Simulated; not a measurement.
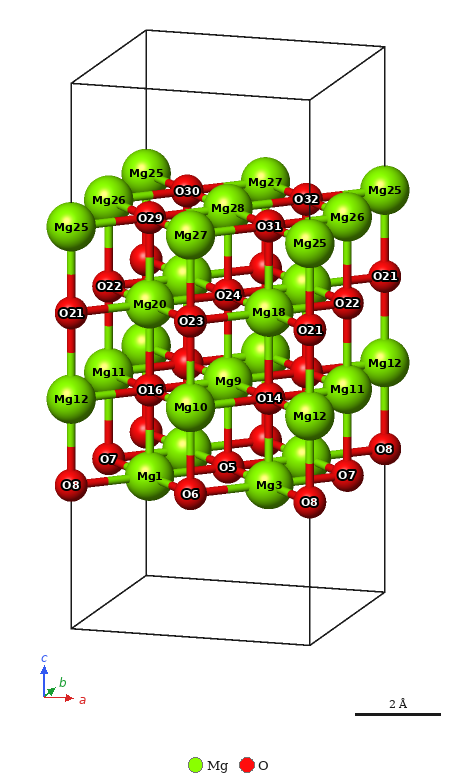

**Figure 1.** The starting structure (ball-and-stick view of the cell of the calculation, with the vacuum cut short, seen slightly off an axis; atoms are numbered from 1 in the order of the input). An atom can appear more than once, as a periodic image.

# Geometry relaxation of MgO (part 1 of 3)

MgO (slab, 32 atoms in the cell), computed with DFT PBE+D3(BJ), scalar-relativistic, plane waves, PAW, no spin polarisation.

The structure derives from an entry of the Crystallography Open Database. The input holds or restrains some coordinates. It belongs to a series of runs on one base structure; here: clean slab, lower planes held. Figures and captions count atoms from 1; the log counts them from 0 in places.

**Input**
```yaml
crystal:
  lattice:
    - [5.9506164682, 0.0, 0.0]
    - [0.0, 5.9506164682, 0.0]
    - [0.0, 0.0, 22.3115818854]
  atoms:
    - { symbol: Mg, position: [0.25, 0.25, 0.3585581713] }
    - { symbol: Mg, position: [0.25, 0.75, 0.3585581713] }
    - { symbol: Mg, position: [0.75, 0.25, 0.3585581713] }
    - { symbol: Mg, position: [0.75, 0.75, 0.3585581713] }
    - { symbol: O, position: [0.5, 0.5, 0.3585581713] }
    - { symbol: O, position: [0.5, 0.0, 0.3585581713] }
    - { symbol: O, position: [0.0, 0.5, 0.3585581713] }
    - { symbol: O, position: [0.0, 0.0, 0.3585581713] }
    - { symbol: Mg, position: [0.5, 0.5, 0.4528527238] }
    - { symbol: Mg, position: [0.5, 0.0, 0.4528527238] }
    - { symbol: Mg, position: [0.0, 0.5, 0.4528527238] }
    - { symbol: Mg, position: [0.0, 0.0, 0.4528527238] }
    - { symbol: O, position: [0.75, 0.75, 0.4528527238] }
    - { symbol: O, position: [0.75, 0.25, 0.4528527238] }
    - { symbol: O, position: [0.25, 0.75, 0.4528527238] }
    - { symbol: O, position: [0.25, 0.25, 0.4528527238] }
    - { symbol: Mg, position: [0.75, 0.75, 0.5471472762] }
    - { symbol: Mg, position: [0.75, 0.25, 0.5471472762] }
    - { symbol: Mg, position: [0.25, 0.75, 0.5471472762] }
    - { symbol: Mg, position: [0.25, 0.25, 0.5471472762] }
    - { symbol: O, position: [0.0, 0.0, 0.5471472762] }
    - { symbol: O, position: [0.0, 0.5, 0.5471472762] }
    - { symbol: O, position: [0.5, 0.0, 0.5471472762] }
    - { symbol: O, position: [0.5, 0.5, 0.5471472762] }
    - { symbol: Mg, position: [0.0, 0.0, 0.6414418287] }
    - { symbol: Mg, position: [0.0, 0.5, 0.6414418287] }
    - { symbol: Mg, position: [0.5, 0.0, 0.6414418287] }
    - { symbol: Mg, position: [0.5, 0.5, 0.6414418287] }
    - { symbol: O, position: [0.25, 0.25, 0.6414418287] }
    - { symbol: O, position: [0.25, 0.75, 0.6414418287] }
    - { symbol: O, position: [0.75, 0.25, 0.6414418287] }
    - { symbol: O, position: [0.75, 0.75, 0.6414418287] }
basis:
  ecutwfc: 420
kpoints:
  mp_grid: { grid: [3, 3, 1] }
hamiltonian:
  xc: pbe
  dispersion: d3bj
scf:
  occupations: { method: gaussian, width: 0.05 }
output:
  forces: true
  eigenvalues: true
  write_density: true
  write_potential: true
  elf: true
  volumetric_format: npy
relax:
  adjacent_minimum: "off"
  f_tol: 0.03
  max_steps: 70
  constraints: [{ sites: [0, 1, 2, 3, 4, 5, 6, 7, 8, 9, 10, 11, 12, 13, 14, 15] }]
efield:
  axis: 3
  dipole_correction: true
  ramp_width: 0.04
```

Run as:
```bash
dft run input.yaml --threads 4 --pin off --max-ram 10240MiB --backend cpu --events-out ev --progress --plain --runs-dir out
```

**The program's output**
```
Engine: dft, x86_64-unknown-linux-gnu
Pseudopotentials: kind: paw
Pseudopotential: Mg, paw, valence charge 10, recommended cutoff 420 eV (normal), Mg.paw
Pseudopotential: O, paw, valence charge 6, recommended cutoff 420 eV (normal), O.paw
Functional definition: PBE
  parameter kappa = 0.804
  parameter beta = 0.06672455060314922
  exchange = pbe_x(kappa = kappa, mu = beta*pi^2/3)
  correlation = pbe_c(beta = beta)
Crystal: 32 atoms, lattice volume = 790.049 Å³
Basis set: ecut = 420 eV, 15371 PW (Γ), exchange–correlation on 80×80×300 points (8 copies of the dense FFT grid, shifted against one another)
Bands: 160, of which v1, the nominal top of the filled ones, is band 128 counted from 1 (127 counted from 0)
Symmetry: 32 space group operations
k-points: 3 of 9
Non-local potential: Mg, projectors of the file, l = 0: 3, l = 1: 2, l = 2: 1
Non-local potential: O, projectors of the file, l = 0: 2, l = 1: 2, l = 2: 1
PAW form: soft (Blöchl's): semilocal exchange-correlation on the pseudo side does not see the compensation charge
PAW one-centre angular grid: Mg, 110 points (default); XC on 64 Gauss nodes
PAW one-centre angular grid: O, 110 points (default); XC on 64 Gauss nodes
Initial density: superposition of atomic densities (neutral atoms: chi_scale 0, normalization atom), corrected by the library's trained network
Initial wavefunctions: pseudopotential atomic-orbital guess
Functional: x = pbe(κ = 0.804, μ = 0.2195149727645171), c = pbe(β = 0.06672455060314922)
SCF iter   1: F=—  HF=-39909.373415 eV  |F-HF|=—  |Δ(HF+E_count)|=         —  Δρ=1.09e-3  dr2=2.27e-2  ethr=1.77e-3  p=0.000 e·Å  D=1.41e-13 V/Å  ΔV_dip=-0.00 eV  dr2_dipole=5.39e-8  V_vac-E_F(+/−)=3.44/3.44 eV  ⟨swp⟩=8.0  Hψ=2231  notcnv=0  defer=30
efield: sawtooth ramp at fractional position 0.9800 (placed from the atoms, in the widest stretch of the axis that holds none; the zero of the levels goes with the place), width 0.0400; the density the first Hamiltonian is built on has a dipole p = 0.000 e·Å; the dipole correction subtracts the counter field D = 1.41e-13 V/Å, which shifts the + side's vacuum level by -0.00 eV against the − side's; the planar-averaged density in the ramp window peaks in size at 3.6e-5 e/Å³
preconditioner: auto → Resta (q_TF=auto, 2.261 Å⁻¹)  ε∞=2.3  [insulator: Δε(μ)=3.446 eV  Ē_g=13.177 eV  σ=0.050 eV  W_gap=1.00  n_scr=148 (ndim 8)  ℏωp=14.9 eV  f_vac=0.579  D(μ)=0.00/eV (n_scr^D=0)  ε∞_Penn≈2.3  vacuum switching on, ρ_ref=1.3e-2 e/Å³]
SCF iter   2: F=—  HF=-39909.367063 eV  |F-HF|=—  |Δ(HF+E_count)|=   6.35e-3  Δρ=6.69e-4  dr2=3.95e-3  ethr=8.87e-6  p=-0.000 e·Å  D=-3.52e-5 V/Å  ΔV_dip=0.00 eV  dr2_dipole=2.99e-8  V_vac-E_F(+/−)=3.30/3.30 eV  ⟨swp⟩=3.0  Hψ=754  notcnv=0  defer=79
SCF iter   3: F=—  HF=-39909.368753 eV  |F-HF|=—  |Δ(HF+E_count)|=   1.69e-3  Δρ=4.43e-4  dr2=1.34e-3  ethr=1.54e-6  p=0.000 e·Å  D=5.87e-6 V/Å  ΔV_dip=-0.00 eV  dr2_dipole=1.24e-9  V_vac-E_F(+/−)=3.22/3.22 eV  ⟨swp⟩=2.0  Hψ=604  notcnv=0  defer=79
SCF iter   4: F=—  HF=-39909.368667 eV  |F-HF|=—  |Δ(HF+E_count)|=   8.61e-5  Δρ=1.23e-4  dr2=9.04e-5  ethr=5.22e-7  p=0.000 e·Å  D=6.27e-6 V/Å  ΔV_dip=-0.00 eV  dr2_dipole=8.21e-10  V_vac-E_F(+/−)=3.20/3.20 eV  ⟨swp⟩=2.0  Hψ=675  notcnv=0  defer=79
iter 5 did not close the SCF: its close was put off for the readings that it lacked (scf_convergence_deferred on its scf_iter line)
SCF iter   5: F=-39909.368707 eV  HF=-39909.368705 eV  |F-HF|=2.18e-6  |Δ(HF+E_count)|=   3.76e-5  Δρ=1.83e-5  dr2=2.88e-6  ethr=3.53e-8  p=-0.000 e·Å  D=-6.52e-6 V/Å  ΔV_dip=0.00 eV  dr2_dipole=1.04e-9  V_vac-E_F(+/−)=3.18/3.18 eV  ⟨swp⟩=2.0  Hψ=586  notcnv=0  defer=79
SCF iter   6: F=-39909.368707 eV  HF=-39909.368707 eV  |F-HF|=4.47e-7  |Δ(HF+E_count)|=   2.08e-6  Δρ=5.90e-6  dr2=2.49e-7  ethr=1.13e-9  p=0.000 e·Å  D=3.44e-6 V/Å  ΔV_dip=-0.00 eV  dr2_dipole=2.72e-10  V_vac-E_F(+/−)=3.18/3.18 eV  ⟨swp⟩=24.0  Hψ=4722  notcnv=0
the search or the solves at the SCF's close seem to have found levels that the self-consistency loop had missed (the run counts 1). By its estimate they hold under 1e-12 electrons; where the run keeps them, the occupations were computed again with them
SCF 1 converged in 6 iterations: F = -39909.368707 eV  dr2 = 2.49e-7
  greatest PAW one-centre occupation: 1.000 electrons in one spin orbital (limit 2), on the Mg atom at site 19 (counted from 0), in its partial waves of l = 0
relax step   1: F+E_penalty+E_count = -39909.36870748 eV  Δ(F+E_penalty+E_count) = +0.000e0 eV  max|allowed force component| = 5.342e-1 eV/Å  Δτ_max = 0.0000 Å  (6 SCF iters, dr2 threshold 2.25e-5 eV, accepted)
Initial density: handed on by an earlier stage of this run
Initial wavefunctions: those handed on with the density
iter 1 solved again at ethr=1.86e-5 eV; its pass at ethr=3.10e-3 eV (dr2=4.77e-2 eV) is discarded
SCF iter   1: F=—  HF=-39909.433010 eV  |F-HF|=—  |Δ(HF+E_count)|=         —  Δρ=1.19e-3  dr2=4.92e-2  ethr=1.86e-5  p=0.000 e·Å  D=3.50e-6 V/Å  ΔV_dip=-0.00 eV  dr2_dipole=4.02e-3  V_vac-E_F(+/−)=3.17/3.17 eV  ⟨swp⟩=2.0  Hψ=1229  notcnv=0  defer=78
efield: sawtooth ramp at fractional position 0.9800 (handed on by an earlier solve), width 0.0400; the density the first Hamiltonian is built on has a dipole p = 0.000 e·Å; the dipole correction subtracts the counter field D = 3.50e-6 V/Å, which shifts the + side's vacuum level by -0.00 eV against the − side's; the planar-averaged density in the ramp window peaks in size at 9.8e-6 e/Å³
preconditioner: auto → Resta (q_TF=auto, 2.261 Å⁻¹)  ε∞=2.3  [insulator: Δε(μ)=3.365 eV  Ē_g=13.163 eV  σ=0.050 eV  W_gap=1.00  n_scr=148 (ndim 8)  ℏωp=14.9 eV  f_vac=0.581  D(μ)=0.00/eV (n_scr^D=0)  ε∞_Penn≈2.3  vacuum switching on, ρ_ref=1.3e-2 e/Å³]
SCF iter   2: F=—  HF=-39909.417090 eV  |F-HF|=—  |Δ(HF+E_count)|=   1.59e-2  Δρ=4.29e-4  dr2=4.31e-3  ethr=1.86e-5  p=-0.045 e·Å  D=-1.02e-2 V/Å  ΔV_dip=0.23 eV  dr2_dipole=2.40e-4  V_vac-E_F(+/−)=3.38/3.15 eV  ⟨swp⟩=2.0  Hψ=552  notcnv=0  defer=78
SCF iter   3: F=—  HF=-39909.416319 eV  |F-HF|=—  |Δ(HF+E_count)|=   7.71e-4  Δρ=1.89e-4  dr2=2.44e-4  ethr=1.68e-6  p=-0.059 e·Å  D=-1.36e-2 V/Å  ΔV_dip=0.30 eV  dr2_dipole=2.19e-7  V_vac-E_F(+/−)=3.45/3.15 eV  ⟨swp⟩=3.0  Hψ=645  notcnv=0  defer=77
SCF iter   4: F=—  HF=-39909.416262 eV  |F-HF|=—  |Δ(HF+E_count)|=   5.67e-5  Δρ=6.66e-5  dr2=2.48e-5  ethr=9.51e-8  p=-0.060 e·Å  D=-1.38e-2 V/Å  ΔV_dip=0.31 eV  dr2_dipole=6.35e-9  V_vac-E_F(+/−)=3.46/3.15 eV  ⟨swp⟩=3.0  Hψ=673  notcnv=0  defer=77
SCF iter   5: F=-39909.416266 eV  HF=-39909.416267 eV  |F-HF|=5.23e-7  |Δ(HF+E_count)|=   4.79e-6  Δρ=1.76e-5  dr2=2.08e-6  ethr=6.97e-9  p=-0.060 e·Å  D=-1.38e-2 V/Å  ΔV_dip=0.31 eV  dr2_dipole=3.51e-10  V_vac-E_F(+/−)=3.46/3.15 eV  ⟨swp⟩=25.0  Hψ=5230  notcnv=0
the search or the solves at the SCF's close seem to have found levels that the self-consistency loop had missed (the run counts 1). By its estimate they hold under 1e-12 electrons; where the run keeps them, the occupations were computed again with them
SCF 2 converged in 5 iterations: F = -39909.416266 eV  dr2 = 2.08e-6
  greatest PAW one-centre occupation: 1.000 electrons in one spin orbital (limit 2), on the Mg atom at site 11 (counted from 0), in its partial waves of l = 0
relax step   2: F+E_penalty+E_count = -39909.41626612 eV  Δ(F+E_penalty+E_count) = -4.756e-2 eV  max|allowed force component| = 1.202e-1 eV/Å  Δτ_max = 0.0287 Å  (5 SCF iters, dr2 threshold 1.78e-5 eV, accepted)
SCF iter   1: F=—  HF=-39909.421921 eV  |F-HF|=—  |Δ(HF+E_count)|=         —  Δρ=5.31e-4  dr2=7.18e-3  ethr=2.91e-5  p=-0.060 e·Å  D=-1.38e-2 V/Å  ΔV_dip=0.31 eV  dr2_dipole=1.14e-3  V_vac-E_F(+/−)=3.46/3.15 eV  ⟨swp⟩=2.0  Hψ=727  notcnv=0  defer=69
efield: sawtooth ramp at fractional position 0.9800 (handed on by an earlier solve), width 0.0400; the density the first Hamiltonian is built on has a dipole p = -0.060 e·Å; the dipole correction subtracts the counter field D = -1.38e-2 V/Å, which shifts the + side's vacuum level by +0.31 eV against the − side's; the planar-averaged density in the ramp window peaks in size at 9.5e-6 e/Å³
preconditioner: auto → Resta (q_TF=auto, 2.261 Å⁻¹)  ε∞=2.3  [insulator: Δε(μ)=3.405 eV  Ē_g=13.237 eV  σ=0.050 eV  W_gap=1.00  n_scr=148 (ndim 8)  ℏωp=14.9 eV  f_vac=0.580  D(μ)=0.00/eV (n_scr^D=0)  ε∞_Penn≈2.3  vacuum switching on, ρ_ref=1.3e-2 e/Å³]
SCF iter   2: F=—  HF=-39909.419495 eV  |F-HF|=—  |Δ(HF+E_count)|=   2.43e-3  Δρ=1.79e-4  dr2=5.58e-4  ethr=2.80e-6  p=-0.083 e·Å  D=-1.90e-2 V/Å  ΔV_dip=0.42 eV  dr2_dipole=5.03e-5  V_vac-E_F(+/−)=3.56/3.13 eV  ⟨swp⟩=2.0  Hψ=676  notcnv=0  defer=69
SCF iter   3: F=—  HF=-39909.420053 eV  |F-HF|=—  |Δ(HF+E_count)|=   5.57e-4  Δρ=6.02e-5  dr2=2.21e-5  ethr=2.18e-7  p=-0.089 e·Å  D=-2.03e-2 V/Å  ΔV_dip=0.45 eV  dr2_dipole=3.32e-7  V_vac-E_F(+/−)=3.58/3.12 eV  ⟨swp⟩=2.0  Hψ=576  notcnv=0  defer=69
SCF iter   4: F=—  HF=-39909.420048 eV  |F-HF|=—  |Δ(HF+E_count)|=   4.57e-6  Δρ=2.11e-5  dr2=3.67e-6  ethr=8.64e-9  p=-0.088 e·Å  D=-2.02e-2 V/Å  ΔV_dip=0.45 eV  dr2_dipole=7.54e-8  V_vac-E_F(+/−)=3.58/3.13 eV  ⟨swp⟩=3.0  Hψ=704  notcnv=0  defer=69
SCF iter   5: F=-39909.420049 eV  HF=-39909.420049 eV  |F-HF|=4.82e-8  |Δ(HF+E_count)|=   3.91e-7  Δρ=6.28e-6  dr2=2.70e-7  ethr=3.53e-10  p=-0.088 e·Å  D=-2.01e-2 V/Å  ΔV_dip=0.45 eV  dr2_dipole=3.16e-8  V_vac-E_F(+/−)=3.57/3.13 eV  ⟨swp⟩=25.7  Hψ=4561  notcnv=0
SCF 3 converged in 5 iterations: F = -39909.420049 eV  dr2 = 2.70e-7
  Residual-converged pass: ⟨swp⟩=1.0  Hψ=492  notcnv=0  max |occ|·‖R‖ = 6.9e-9 eV (tolerance 1.0e-8 eV)  dr2=2.70e-7  dr2_onsite=1.43e-8  max |Δocc| = 0.0e0
relax step   3: F+E_penalty+E_count = -39909.42004856 eV  Δ(F+E_penalty+E_count) = -3.782e-3 eV  max|allowed force component| = 3.150e-2 eV/Å  Δτ_max = 0.0115 Å  (5 SCF iters, dr2 threshold 9.03e-7 eV, accepted)
```

Time and hardware: a run of the PBE+D3(BJ) relaxation behind this (32 atoms in its input) needed 41 s of wall time on 4 threads of Arm Neoverse V2, with a peak memory of 1.7 GiB. The host was shared with other jobs. The program was a development build.
